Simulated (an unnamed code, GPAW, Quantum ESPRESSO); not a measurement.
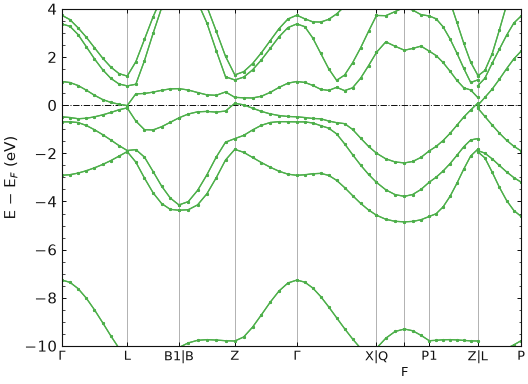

Band structure. Energies are counted from the Fermi level.

Q: Which system does the plot belong to?
A. LaN, space group P4/nmm, 4 atoms in the cell (a = 4.458 Å, c = 3.756 Å (tetragonal axes)); PBEsol
B. Bi, space group R-3m (No. 166), 2 atoms in the primitive cell (a = 4.535 Å, c = 11.814 Å (hexagonal axes)); PBE+SOC
C. CdI2-type PdTe2, space group P-3m1 (No. 164), 3 atoms in the cell (a = 4.037 Å, c = 5.126 Å (hexagonal axes)); PBEsol+SOC
D. WO3, space group P4/nmm, 8 atoms in the cell (a = 5.303 Å, c = 3.935 Å (tetragonal axes)); RPBE

A: B. A metal: bands cross the Fermi level along this path. At Γ the nearest levels lie 0.48 eV below and 0.99 eV above the Fermi level. A rhombohedral lattice: the path Γ–L–B1|B–Z–Γ–X|Q–F–P1–Z|L–P runs through the special points of its Brillouin zone.

Method: PBE, PseudoDojo 0.4 FR PBE standard, spin-orbit coupling, no magnetisation, 7×7×7 k mesh, 898 eV cutoff, Fermi-Dirac smearing of 0.05 eV (Quantum ESPRESSO 7.5).

The k mesh is thin for a metal, so its Fermi level is uncertain. The cell is at 3 GPa in this functional. Bands are joined in order of energy, so crossings between the computed points show as kinks or gaps. In reduced coordinates of the cell that was run, L is (0.5, 0, 0), B1 is (0.5, 0.24, −0.24), B is (0.76, 0.5, 0.24), Z is (0.5, 0.5, 0.5), X is (0.37, 0, −0.37), Q is (0.63, 0.37, 0), F is (0.5, 0.5, 0), P1 is (0.63, 0.63, 0.24) and P is (0.76, 0.37, 0.37).

Time and hardware: PBEsol band structure in the unnamed code (4 atoms), 24 s on 4 threads. The hosts were shared with other jobs. One program was a development build of the unnamed code.
